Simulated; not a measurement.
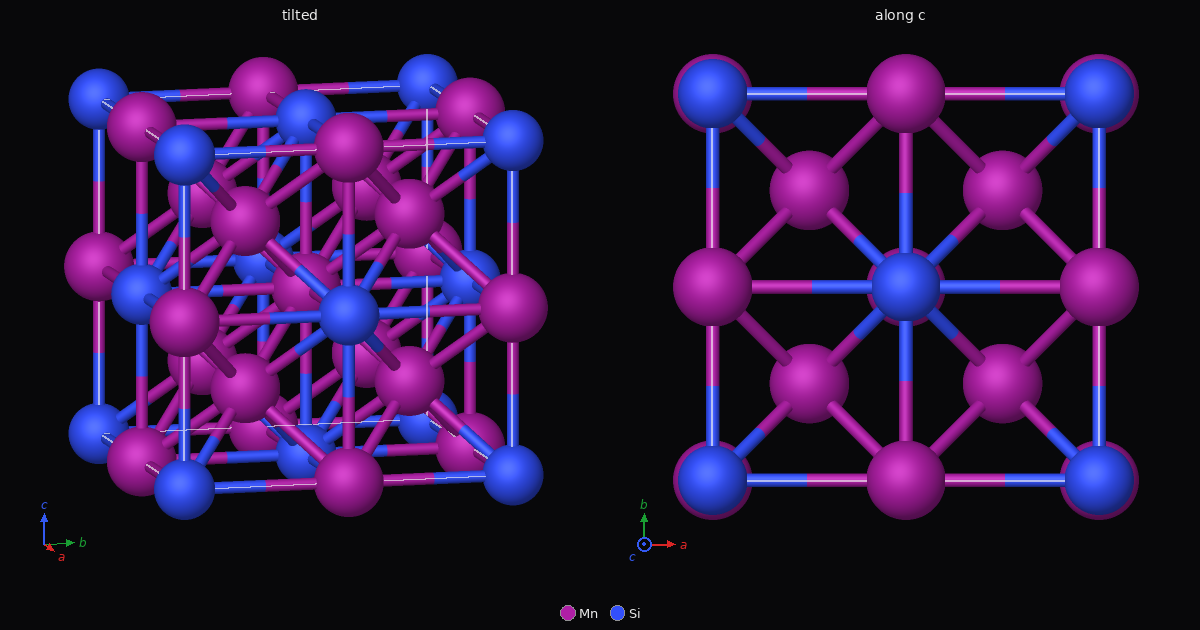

The figure gives a ball-and-stick picture of the atoms, viewed slightly off an axis and along the c axis. Thin lines show the conventional unit cell, with boundary atoms drawn in all their periodic places. Cell: a = 5.64 Å, b = 5.64 Å, c = 5.64 Å, α = 90.00°, β = 90.00°, γ = 90.00°.

The structure was taken from a structure as deposited in the Crystallography Open Database. Earlier steps of the study may have refined or changed the cell and positions. It was run through an electronic-structure code as a DFT input.

Q: Describe the arrangement of the atoms.

A: Its composition is Mn3Si. The atoms follow space group Fm-3m (No. 225); the Bravais lattice is face-centred cubic. In terms of structure types, this is D0₃ (BiF₃ or Fe₃Al type). One cell contains 12 Mn, 4 Si, 16 atoms in all. The Si atoms are each bonded to 14 Mn at about 2.4 to 2.8 Å. Mn takes two kinds of site: 4b with eight Mn and six Si (about 2.4 Å to Mn, 2.8 Å to Si); 8c with four Mn and four Si in a cubic arrangement (about 2.4 Å to Mn, 2.4 Å to Si). Not all metal-metal contacts are counted. The bonds build a three-dimensional framework.

Calculation details: DFT PBE, scalar-relativistic, plane waves, PAW; 420 eV cutoff, k-points about 0.14 Å⁻¹ apart, Gaussian smearing of 0.1 eV, collinear spins.

Q: Which atoms carry magnetic moments in this run, and how do they order?

A: The state reached is ferrimagnetic. Sizes: Mn 0.7 to 2.4 μB; net moment 1.0 μB in the run's cell of 4 atoms.

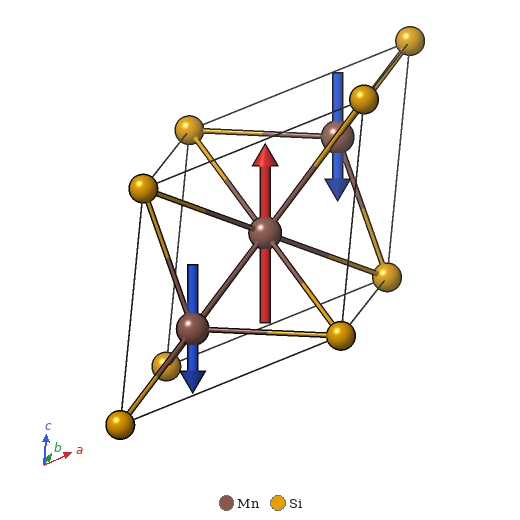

Site moments above 0.25 μB as arrows, small induced ones on non-metal atoms left out (red along the largest or up, blue against, purple across). The run's cell of 4 atoms is drawn, so axes and origin can differ from the first picture.

Q: What is the band gap, if any?

A: A metal: bands cross the Fermi level.

Q: What does a Bader analysis give?

A: Mn -0.04 to +0.33 e; Si -0.25 e.

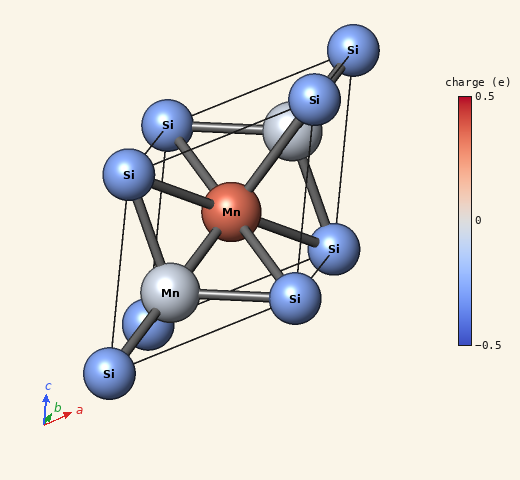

The atoms coloured by those charges. The run's cell of 4 atoms is drawn, so axes and origin can differ from the first picture.

Q: Is the structure in equilibrium?

A: Yes. All forces vanish to within 0.01 eV/Å. The pressure is 0.0 GPa, close to zero.

Cost: the run behind this (4 atoms in its input, 3 SCF iterations) took 96 s (wall time) on one thread of Arm Neoverse V1, with a peak memory of 0.6 GiB. Launch command: `dft run input.yaml --threads 1 --pin off --max-ram 2560MiB --backend cpu --events-out ev --progress --plain --runs-dir out`. The host was shared, so the time is rough. The program was a development build.
